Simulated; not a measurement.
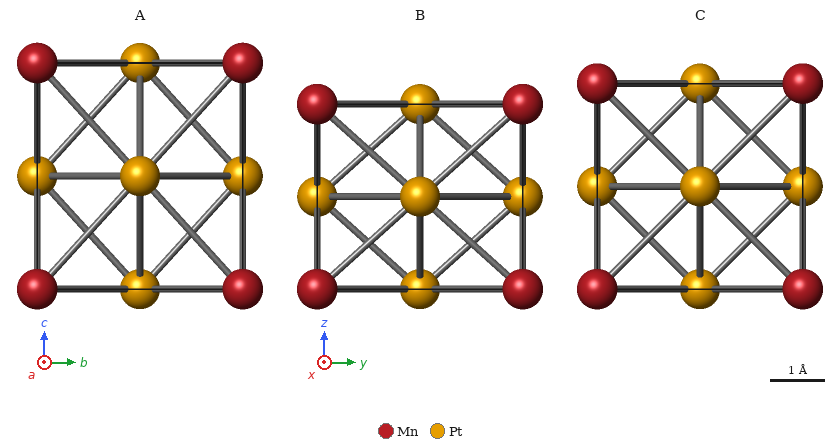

Crystalline MnPt3 (Pm-3m): the cell is strained along z alone, with the atoms kept at their fractional coordinates. x, y and z are the Cartesian axes of the input. Style: ball-and-stick. Shown: the cell of the calculation, along the a axis.

These are results of DFT PBEsol, scalar-relativistic, plane waves, PAW, not measurements. Settings: plane-wave cutoff 420 eV; k-point mesh 12 × 12 × 12; occupations gaussian; smearing width 0.15 eV; collinear spin. Energies (free energies at the smearing named) are counted from the relaxed crystal.

**Order these geometries by energy, lowest first.**

Lowest first: C (the strain 0.00, 0.0 meV/atom), A (the strain 0.10, 129.3 meV/atom), B (the strain −0.10, 194.0 meV/atom). Over the whole scan: the lowest computed point lies at the strain 0.00 (0.0 meV/atom). The distortion takes the space group from Pm-3m to P4/mmm. At the strain −0.10 the cell of the drawing goes c 3.873 → 3.486 Å.

Time and hardware: 6 of the runs behind this (PBEsol single point; inputs of 4 atoms) took 39 to 80 s of wall time each (median 76 s), on one thread of Intel Xeon Platinum 8375C (Ice Lake). The hosts were shared, and the program was a development build.
